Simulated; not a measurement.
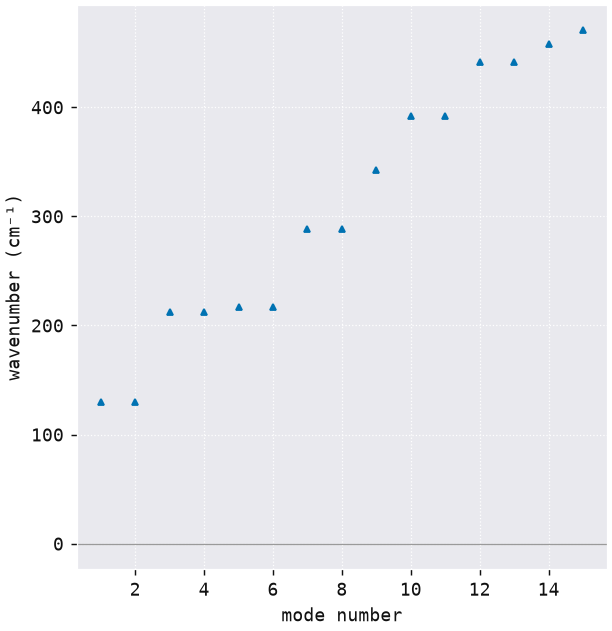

The plot gives the computed zone-centre optical phonon frequencies (the three acoustic modes are left out) for YOF, space group R-3m (No. 166).

Starting cell:
```xyz
6
Lattice="1.9098 1.1026 6.3698 -1.9098 1.1026 6.3698 0.0000 -2.2052 6.3698" Properties=species:S:1:pos:R:3 pbc="T T T"
Y     0.0000    0.0000    4.6019
Y     0.0000    0.0000   14.5075
O     0.0000    0.0000    2.3277
O     0.0000    0.0000   16.7817
F     0.0000    0.0000    7.0720
F     0.0000    0.0000   12.0374
```

How it was computed, with an electronic-structure code: harmonic phonon frequencies at the zone centre with atoms at rest in the given cell, without the long-range term of polar modes, the three translations left out, imaginary frequencies are negative; plane waves with PAW datasets, Γ-centred k mesh. Level: PBE, no spin polarisation.

| setting | value |
| --- | --- |
| wave cutoff | 420 eV |
| k mesh | 6×6×6 |
| occupations | fixed |
| pressure | 0 GPa |
| phonon method | linear response |

This calculation gives: highest mode 470.4 cm⁻¹ and lowest optical mode 130.2 cm⁻¹.

Now the level changes from PBE to LDA, and the cell is that level's own (12.48 against 13.41 Å³/atom). How do these quantities change?

The highest mode rises from 470.4 to 492.2 cm⁻¹ (+4.6 %) and the lowest optical mode rises from 130.2 to 139.7 cm⁻¹ (+7.3 %).

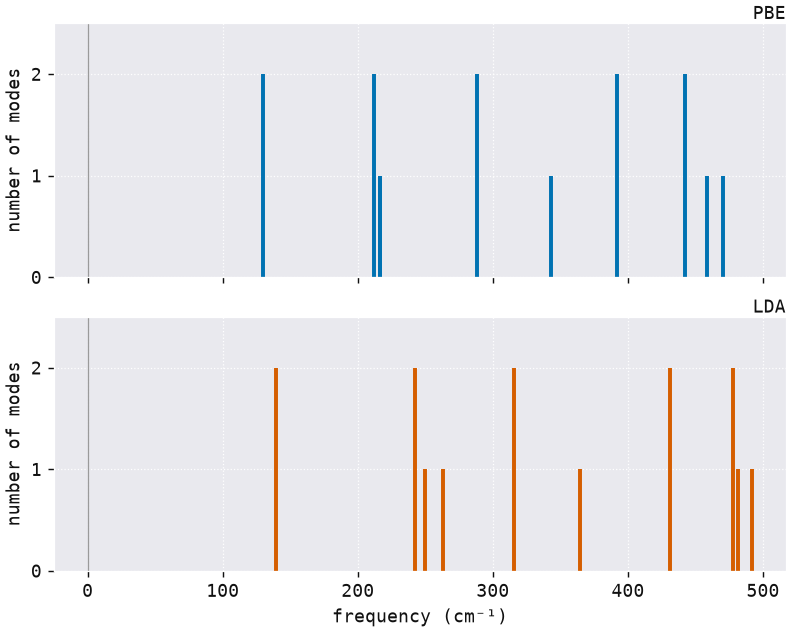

The two results together.

Wall times: LDA phonon run, 51 s; PBE phonon run, 62 s. They ran on 2 threads of AMD EPYC 9R45 (Zen 5). Launch command: `dft run input.yaml --threads 2 --pin off --max-ram 7168MiB --backend cpu --events-out ev --progress --plain --runs-dir out`. Each time covers all that its run computed. The hosts were shared, and the program was a development build.
